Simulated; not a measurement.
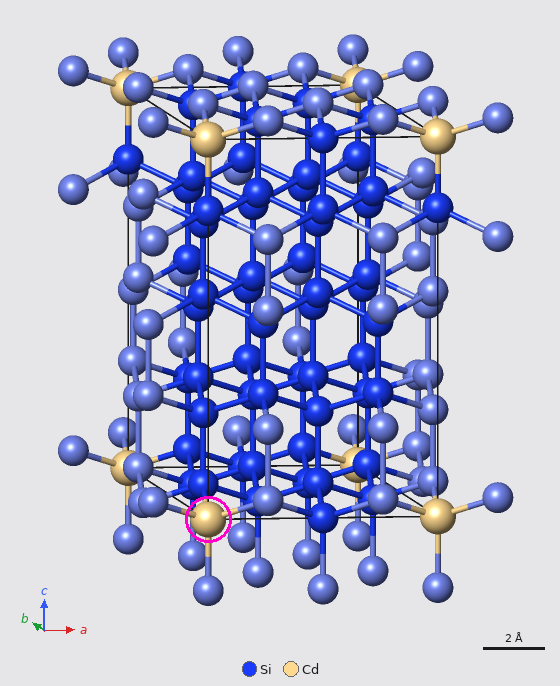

The crystal in a ball-and-stick representation, seen slightly off an axis. The frame is the cell (the run's own, in a reduced setting); atoms at its boundary are shown with their periodic copies. The bonded neighbours beyond the faces are included, in fainter colours.

Edges and angles: a = 7.590 Å, b = 10.040 Å, c = 12.710 Å, α = 90.00°, β = 90.00°, γ = 100.89°.

Pairs joined by sticks: Cd–Si up to 3.31 Å, Si–Si up to 2.58 Å (cut-off distances).

The composition is CdSi47.

What is the topology of the bonding, in broad terms?

Answer. The bonds build a three-dimensional framework.

What is the environment of the ringed atom?

Answer. It is the only cadmium atom in the cell, bonded to four Si in a tetrahedral arrangement at about 2.3 to 2.4 Å.

The model was built from a structure as deposited in the Crystallography Open Database, repeated into a supercell with a point defect put in. Earlier steps of the study may have refined or changed the cell and positions. It was the input of a calculation with the program.

At this level of theory the cell isn't at rest (force components up to 1.4 eV/Å), so its distances can differ from those at equilibrium, the more so the softer the solid.

Timing: the run behind this (48 atoms in its input) needed 3.8 min of wall time on one thread of Arm Neoverse V1. Command: `dft run input.yaml --threads 1 --pin off --max-ram 3072MiB --backend cpu --events-out ev --progress --plain --runs-dir out`. The host was shared, so the time is rough. The program was a development build.
